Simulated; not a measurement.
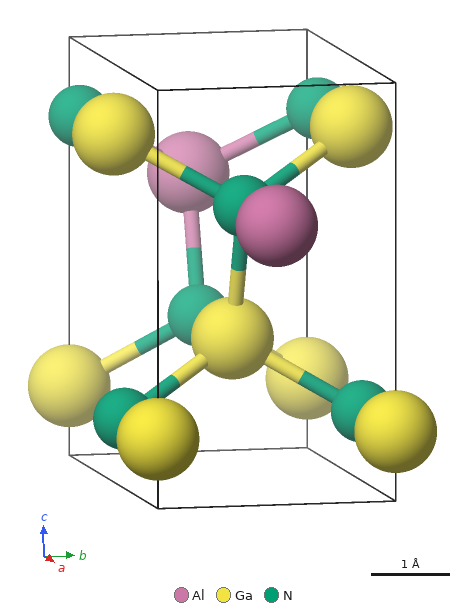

Reference structure: crystalline AlGa3N4 (set up in Pm). The picture is a ball-and-stick view of the cell of the calculation, seen slightly off an axis.

These are results of DFT r2SCAN, scalar-relativistic, plane waves, PAW, not measurements. (plane-wave cutoff 500 eV; occupations gaussian; smearing width 0.02 eV; no spin polarisation) The k-mesh is chosen for each cell (6×8×4, 6×8×6).

The variant: Every gallium atom is replaced by boron, which gives AlB₃N₄. Cell and atoms are relaxed again (to zero pressure within 0.1 GPa, forces under 0.01 eV/Å).

> What does the calculation give for the changed structure?

The volume per atom goes from 11.13 to 6.99 Å³. The gap on the k-mesh goes from 2.89 to 5.23 eV. The drawn cell changes as follows: a 5.139 → 4.404 Å (−14.3 %), b 3.163 → 2.685 Å (−15.1 %), c 5.477 → 4.729 Å (−13.7 %), β 90.0° → 89.7°; the volume changes by −37.2 %. The space group stays Pm (No. 6).

Drawn alike, the variant:

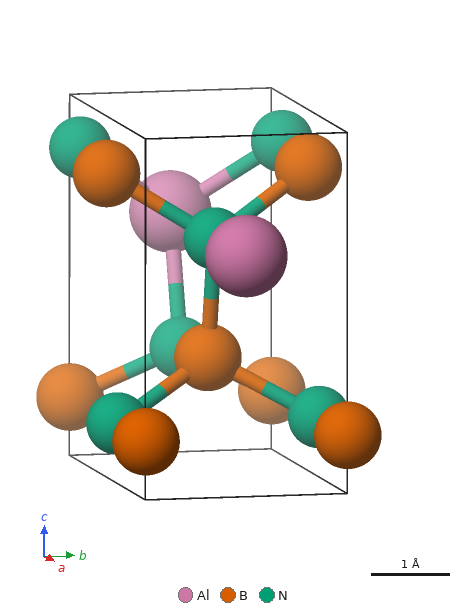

Of two of the runs behind this (r2SCAN cell relaxation; inputs of 8 atoms), the shorter took 1.8 min of wall time and the longer 2.4 min, on 2 threads of Arm Neoverse V1 or Intel Xeon at 2.5 GHz (Skylake/Cascade Lake). The hosts were shared with other jobs. The program was a development build.
